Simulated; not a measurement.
**EuSi$_{7}$O$_{16}$: a changed input and its effect**

System: EuSi$_{7}$O$_{16}$ (defect cell, 24 atoms in the cell, total charge −1).
Method of run 1: DFT PBE+U, scalar-relativistic, plane waves, PAW, Ueff = 6 eV on Eu f, spin-polarised.

The structure derives from a Materials Project entry. Text and figures count atoms from 1; the logs count them from 0 in places.

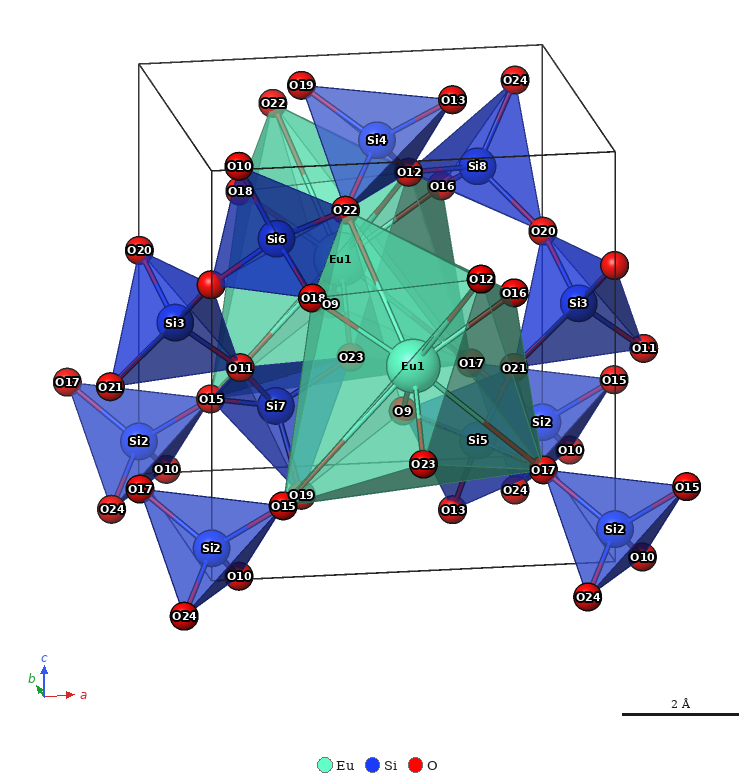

Figure 1. The structure as given in the input (polyhedral view of the cell of the calculation, seen slightly off an axis; polyhedra are completed across the faces of the cell; atoms are numbered from 1 in the order of the input). An atom can appear more than once, as a periodic image.

**The input, run 1**
```yaml
crystal:
  lattice:
    - [-5.0262973975, 5.0262973975, 0.0]
    - [5.0262973975, 5.0262973975, 0.0]
    - [0.0, 0.0, -7.3717410235]
  atoms:
    - { symbol: Eu, position: [0.5, 0.0, 0.5006106058], spin: 6.0 }
    - { symbol: Si, position: [1.0, 0.0, 0.0794256054] }
    - { symbol: Si, position: [1.0, 0.5, 0.4997545012] }
    - { symbol: Si, position: [0.5, 0.5, -0.0790660968] }
    - { symbol: Si, position: [0.7146825035, 0.3001235501, 0.2308893659] }
    - { symbol: Si, position: [0.1996885949, 0.215374662, 0.769221631] }
    - { symbol: Si, position: [0.2853174965, 0.6998764499, 0.2308893659] }
    - { symbol: Si, position: [0.8003114051, 0.784625338, 0.769221631] }
    - { symbol: O, position: [0.5189991907, 0.2451391036, 0.3262790268] }
    - { symbol: O, position: [0.0982960051, 0.1691316418, 0.9626253663] }
    - { symbol: O, position: [0.1715326854, 0.5583804807, 0.3664523977] }
    - { symbol: O, position: [0.6067290194, 0.6583790088, 0.7966390216] }
    - { symbol: O, position: [0.6695504075, 0.4020704399, 0.0374043679] }
    - { symbol: O, position: [0.0581341743, 0.3289909106, 0.6338558561] }
    - { symbol: O, position: [0.1582416638, 0.8930230702, 0.2035001846] }
    - { symbol: O, position: [0.7462784995, 0.9800639438, 0.6727704744] }
    - { symbol: O, position: [0.8417583362, 0.1069769298, 0.2035001846] }
    - { symbol: O, position: [0.2537215005, 0.0199360562, 0.6727704744] }
    - { symbol: O, position: [0.3304495925, 0.5979295601, 0.0374043679] }
    - { symbol: O, position: [0.9418658257, 0.6710090894, 0.6338558561] }
    - { symbol: O, position: [0.8284673146, 0.4416195193, 0.3664523977] }
    - { symbol: O, position: [0.3932709806, 0.3416209912, 0.7966390216] }
    - { symbol: O, position: [0.4810008093, 0.7548608964, 0.3262790268] }
    - { symbol: O, position: [0.9017039949, 0.8308683582, 0.9626253663] }
  host:
    lattice:
      - [-2.5131486988, 2.5131486988, 3.6858705117]
      - [2.5131486988, -2.5131486988, 3.6858705117]
      - [2.5131486988, 2.5131486988, -3.6858705117]
    atoms:
      - { symbol: Si, position: [0.0, 0.0, 0.0] }
      - { symbol: Si, position: [0.75, 0.25, 0.5] }
      - { symbol: O, position: [0.375, 0.217478609, 0.342478609] }
      - { symbol: O, position: [0.967478609, 0.625, 0.842478609] }
      - { symbol: O, position: [0.782521391, 0.125, 0.157521391] }
      - { symbol: O, position: [0.875, 0.032521391, 0.657521391] }
total_charge: -1
basis:
  ecutwfc: 420
  xc_grid: 2
kpoints:
  mp_grid: { grid: [2, 2, 2], shift: [0.5, 0.5, 0.5] }
hamiltonian:
  xc: pbe
  hubbard: { sites: [{ species: Eu, l: f, u_eff: 6.0 }] }
scf:
  occupations: { method: gaussian, width: 0.02 }
  lower_state_search: "off"
output:
  forces: true
  stress: false
  eigenvalues: true
  populations: true
  hubbard: { sites: [{ species: Eu, l: f }] }
  charged_corrections:
    defect_position: [0.5, 0.0, 0.5]
    epsilon: [[3.8795, 0.0, 0.0], [0.0, 3.8795, 0.0], [0.0, 0.0, 4.0911]]
  write_density: true
  write_potential: true
  elf: true
  volumetric_format: npy
magnetization:
  spin_polarized: true
relax:
  adjacent_minimum: "off"
  f_tol: 0.03
  max_steps: 40
checkpoint:
  read: start.run
  write: ck
  compress: false
  write_wavefunctions: false
  write_every: 100000
```

Launched with:
```bash
dft run input.yaml --threads 8 --pin off --max-ram 16384MiB --backend cpu --events-out ev --progress --plain --runs-dir out
```

Hardware: 8 threads of Arm Neoverse V1, 24 GiB of memory available, shared host.

**Output, shortened to warnings, some set-up lines, iterations and results (run 1)**
```
Basis set: ecut = 420 eV, 7285 PW (Γ), exchange–correlation on 96×96×100 points (8 copies of the dense FFT grid, shifted against one another)
Symmetry: 2 space group operations
k-points: 2 of 8 (time reversal used)
Initial density: read from a saved state, or passed on in memory by an earlier SCF of this step, an earlier step, the calling program or the single point that the run made first
[...]
SCF iter   1: F=—  HF=-22316.732661 eV  |F-HF|=—  |Δ(HF+E_count)|=         —  Δρ=3.92e-4 (↑3.92e-4 ↓3.79e-4)  dr2=1.97e-3  dr2_m=4.60e-6  M=6.000 μB ∫|m|=6.173 μB  β_m=0.30  …
SCF iter   2: F=—  HF=-22316.732268 eV  |F-HF|=—  |Δ(HF+E_count)|=   3.93e-4  Δρ=1.90e-4 (↑1.90e-4 ↓1.90e-4)  dr2=4.79e-4  dr2_m=2.53e-6  M=6.000 μB ∫|m|=6.172 μB  β_m=0.42  …
SCF iter   3: F=—  HF=-22316.732214 eV  |F-HF|=—  |Δ(HF+E_count)|=   5.37e-5  Δρ=8.57e-5 (↑8.35e-5 ↓8.57e-5)  dr2=8.96e-5  dr2_m=7.57e-7  M=6.000 μB ∫|m|=6.173 μB  β_m=0.65  …
SCF iter   4: F=—  HF=-22316.732231 eV  |F-HF|=—  |Δ(HF+E_count)|=   1.64e-5  Δρ=2.92e-5 (↑2.92e-5 ↓2.79e-5)  dr2=1.17e-5  dr2_m=1.03e-7  M=6.000 μB ∫|m|=6.173 μB  β_m=0.59  …
SCF iter   5: F=—  HF=-22316.732232 eV  |F-HF|=—  |Δ(HF+E_count)|=   7.54e-7  Δρ=1.07e-5 (↑1.07e-5 ↓1.01e-5)  dr2=1.38e-6  dr2_m=8.25e-9  M=6.000 μB ∫|m|=6.173 μB  β_m=0.79  …
[... 42 lines ...]
SCF iter  11: F=—  HF=-22316.823220 eV  |F-HF|=—  |Δ(HF+E_count)|=   3.99e-6  Δρ=2.64e-6 (↑2.64e-6 ↓5.98e-7)  dr2=8.30e-9  dr2_m=6.00e-9  M=6.000 μB ∫|m|=6.169 μB  β_m=0.30  …
SCF iter  12: F=—  HF=-22316.823230 eV  |F-HF|=—  |Δ(HF+E_count)|=   1.01e-5  Δρ=2.21e-6 (↑2.21e-6 ↓8.17e-7)  dr2=8.68e-9  dr2_m=4.17e-9  M=6.000 μB ∫|m|=6.169 μB  β_m=0.86  …
SCF iter  13: F=-22316.823236 eV  HF=-22316.823236 eV  |F-HF|=5.87e-8  |Δ(HF+E_count)|=   6.18e-6  Δρ=2.33e-6 (↑2.33e-6 ↓1.06e-6)  dr2=1.72e-8  dr2_m=4.75e-9  M=6.000 μB …
SCF 5 converged in 13 iterations: F = -22316.823236 eV  dr2 = 1.72e-8
relax step   5: F+E_penalty+E_count = -22316.82323606 eV  Δ(F+E_penalty+E_count) = -9.751e-4 eV  max|allowed force component| = 7.883e-3 eV/Å  Δτ_max = 0.0070 Å  (13 SCF …
SCF converged after 13 iterations
Magnetization: 6.0000 μB (74.0000 up, 68.0000 down)
Absolute magnetization: 6.1690 μB (∫|ρ↑−ρ↓|, with the PAW one-centre terms)
Spin contamination: 0.0130 ħ² per cell (⟨S²⟩ above its minimum at these occupations)
Per-site moments (μB) at R_I (Å): [(5.790656941781739, 0.8898608911119376), (1.4427463193558288e-5, 0.6745883980937766), (-1.0597046043367356e-6, 0.6671954317999307), (1.4423570192735229e-5, 0.6745976493631781), (-9.910247683026737e-5, 0.6559686114943182), (-9.906374654474641e-5, …
Free energy (F): -22316.823236 eV
Harris-Foulkes:  -22316.823236 eV  (|F-HF|=5.87e-8)
Internal energy: -22316.823236 eV  (E = F + TS)
E sigma→0 (E₀):  -22316.823236 eV
Fermi energy:    3.305091 eV
--- Per-component energies (eV) ---
  E_band       = -788.368334
  E_kinetic    = 3544.623855
  E_local      = -11430.368073  (includes V_loc(G=0)·N_el)
  E_nonlocal   = 1361.477709
  E_hartree    = 4310.400111
  E_xc         = -1773.156111
  E_vxc        = -2074.256063  (∫ρ·V_xc dr)
  E_hubbard    = 0.426564  (on-site DFT+U / exact-exchange correction)
  E_vhub       = -17.395365  (the Hubbard potential's part of the band-sum identity)
  E_paw        = -12495.943090  (= ΣΔE_a)
  E_vpaw       = -793.300075  (= ΣTr[D̂ρ^β])
  E_aug_tail   = 0.041001  (compensation charges beyond the density's cutoff)
  E_ewald      = -5834.325201
  E_smearing   = -0.000000  (= −TS)
  E_closure    = 0.000000  (closes the sum)
  E_deformation_potential = -10.661485  (in the stress; not in F)
  Σ components = -22316.823236   (vs F -22316.823236, Δ=0.00e0)
--- Forces (eV/Å), atoms counted from 1 ---
  atom   1  Eu     0.00000000     0.00000000     0.00046728
  atom   2  Si    -0.00000000     0.00000000     0.00185317
  atom   3  Si    -0.00000000     0.00000000    -0.00042302
  atom   4  Si    -0.00000000     0.00000000    -0.00169981
[...]
```

The input of run 2 differs as follows (lines with − go, lines with + come):
```diff
-    - { symbol: Eu, position: [0.5, 0.0, 0.5006106058], spin: 6.0 }
+    - { symbol: Eu, position: [0.5, 0.0, 0.5006106058], spin: 7.0 }
-total_charge: -1
+total_charge: -2
-checkpoint:
-  read: start.run
-  write: ck
-  compress: false
-  write_wavefunctions: false
-  write_every: 100000
```

Predict how the results change.

The total energies belong to different systems, so their difference says nothing on which is more stable or more accurate. The gap on the mesh goes from 2.53 to 2.84 eV. The net moment of the cell goes from 6.00 to 7.00 μB. A charged cell is computed with a uniform neutralising background, so its energy and pressure depend on the cell and aren't those of a real crystal.

**Output, shortened to warnings, some set-up lines, iterations and results (run 2)**
```
Basis set: ecut = 420 eV, 7285 PW (Γ), exchange–correlation on 96×96×100 points (8 copies of the dense FFT grid, shifted against one another)
Symmetry: 2 space group operations
k-points: 2 of 8 (time reversal used)
Initial density: superposition of atomic densities (chi_scale 0.1, normalization cell, long waves kept (reshape's long-wave potential 0.13 eV rms))
[...]
SCF iter   1: F=—  HF=-22318.118054 eV  |F-HF|=—  |Δ(HF+E_count)|=         —  Δρ=1.12e-1 (↑1.12e-1 ↓9.46e-2)  dr2=3.51e1  dr2_m=2.89e1  M=7.000 μB ∫|m|=7.277 μB  β_m=1.00  …
SCF iter   2: F=—  HF=-22304.074527 eV  |F-HF|=—  |Δ(HF+E_count)|=    1.40e1  Δρ=2.70e-2 (↑2.70e-2 ↓2.42e-2)  dr2=8.37e0  dr2_m=3.81e-1  M=7.000 μB ∫|m|=7.193 μB  β_m=1.00  …
SCF iter   3: F=—  HF=-22305.166064 eV  |F-HF|=—  |Δ(HF+E_count)|=    1.09e0  Δρ=1.38e-2 (↑1.38e-2 ↓1.36e-2)  dr2=1.50e0  dr2_m=5.34e-3  M=7.000 μB ∫|m|=7.201 μB  β_m=1.00  …
SCF iter   4: F=—  HF=-22308.228006 eV  |F-HF|=—  |Δ(HF+E_count)|=    3.06e0  Δρ=2.77e-3 (↑2.24e-3 ↓2.77e-3)  dr2=6.90e-2  dr2_m=7.53e-3  M=7.000 μB ∫|m|=7.165 μB  β_m=0.30  …
SCF iter   5: F=—  HF=-22309.870411 eV  |F-HF|=—  |Δ(HF+E_count)|=    1.64e0  Δρ=2.77e-3 (↑1.78e-3 ↓2.77e-3)  dr2=2.44e-2  dr2_m=1.12e-2  M=7.000 μB ∫|m|=7.153 μB  β_m=0.30  …
[... 49 lines ...]
SCF iter   2: F=—  HF=-22312.037490 eV  |F-HF|=—  |Δ(HF+E_count)|=   5.42e-7  Δρ=1.05e-5 (↑1.05e-5 ↓1.01e-5)  dr2=1.01e-6  dr2_m=2.46e-9  M=7.000 μB ∫|m|=7.138 μB  β_m=0.47  …
SCF iter   3: F=—  HF=-22312.037490 eV  |F-HF|=—  |Δ(HF+E_count)|=   1.73e-7  Δρ=2.42e-6 (↑2.42e-6 ↓2.25e-6)  dr2=1.01e-7  dr2_m=8.09e-10  M=7.000 μB ∫|m|=7.138 μB  β_m=0.53  …
SCF iter   4: F=-22312.037490 eV  HF=-22312.037490 eV  |F-HF|=1.67e-8  |Δ(HF+E_count)|=   3.69e-8  Δρ=8.80e-7 (↑8.80e-7 ↓8.51e-7)  dr2=1.89e-8  dr2_m=4.81e-11  M=7.000 μB …
SCF 7 converged in 4 iterations: F = -22312.037490 eV  dr2 = 1.89e-8
relax step   7: F+E_penalty+E_count = -22312.03749028 eV  Δ(F+E_penalty+E_count) = -1.004e-6 eV  max|allowed force component| = 2.132e-2 eV/Å  Δτ_max = 0.0000 Å  (4 SCF …
SCF converged after 4 iterations
Magnetization: 7.0000 μB (75.0000 up, 68.0000 down)
Absolute magnetization: 7.1376 μB (∫|ρ↑−ρ↓|, with the PAW one-centre terms)
Spin contamination: 0.0071 ħ² per cell (⟨S²⟩ above its minimum at these occupations)
Per-site moments (μB) at R_I (Å): [(6.620216973089994, 0.9458253576328073), (0.00018456143578978804, 0.6769442513365537), (3.0194452178608124e-5, 0.6662504779129595), (0.0001849282119645084, 0.6769714489882059), (7.967629413917444e-5, 0.6479287402092146), (7.967168320099238e-5, 0.6478859600238412), …
Free energy (F): -22312.037490 eV
Harris-Foulkes:  -22312.037490 eV  (|F-HF|=1.67e-8)
Internal energy: -22312.037490 eV  (E = F + TS)
E sigma→0 (E₀):  -22312.037490 eV
Fermi energy:    6.299081 eV
--- Per-component energies (eV) ---
  E_band       = -713.544857
  E_kinetic    = 3534.479560
  E_local      = -11289.544928  (includes V_loc(G=0)·N_el)
  E_nonlocal   = 1419.435496
  E_hartree    = 4273.901396
  E_xc         = -1770.747968
  E_vxc        = -2071.500763  (∫ρ·V_xc dr)
  E_hubbard    = 0.179801  (on-site DFT+U / exact-exchange correction)
  E_vhub       = -20.610826  (the Hubbard potential's part of the band-sum identity)
  E_paw        = -12525.531735  (= ΣΔE_a)
  E_vpaw       = -833.647799  (= ΣTr[D̂ρ^β])
  E_aug_tail   = 0.040871  (compensation charges beyond the density's cutoff)
  E_ewald      = -5954.249983
  E_smearing   = -0.000000  (= −TS)
  E_closure    = 0.000000  (closes the sum)
  E_deformation_potential = -21.322970  (in the stress; not in F)
  Σ components = -22312.037490   (vs F -22312.037490, Δ=0.00e0)
--- Forces (eV/Å), atoms counted from 1 ---
  atom   1  Eu    -0.00000000     0.00000000     0.00290199
  atom   2  Si    -0.00000000     0.00000000    -0.00715727
  atom   3  Si    -0.00000000     0.00000000     0.00212323
  atom   4  Si    -0.00000000     0.00000000     0.00338638
[...]
```

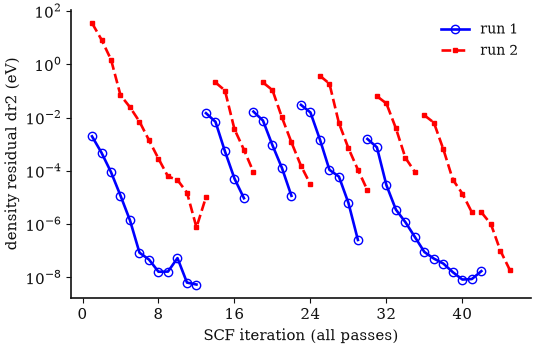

Figure 2. Convergence of the two runs: density residual dr2 against the SCF iteration. A break in a curve parts two SCF passes. Run 1 takes 42 iterations in all, and run 2 takes 45.

**The two runs side by side**

| quantity | run 1 | run 2 |
| --- | --- | --- |
| outcome | converged | converged |
| free energy per atom (eV) | −929.8676 | −929.6682 |
| gap on the mesh (eV) | 2.53 | 2.84 |
| net moment of the cell (μB) | 6.00 | 7.00 |
| absolute moment of the cell (μB) | 6.17 | 7.14 |
| largest force (eV/Å) | 0.009 | 0.022 |
| irreducible k-points | 2 | 2 |
| wall time (shared host) | 30 s | 33 s |

For both runs: The electronic state found may not be the lowest one. The cell is charged and computed with a neutralising background, so its energy and pressure depend on the cell and aren't those of a real crystal. DFT+U on an f shell has many self-consistent states, and spin–orbit coupling is left out here.
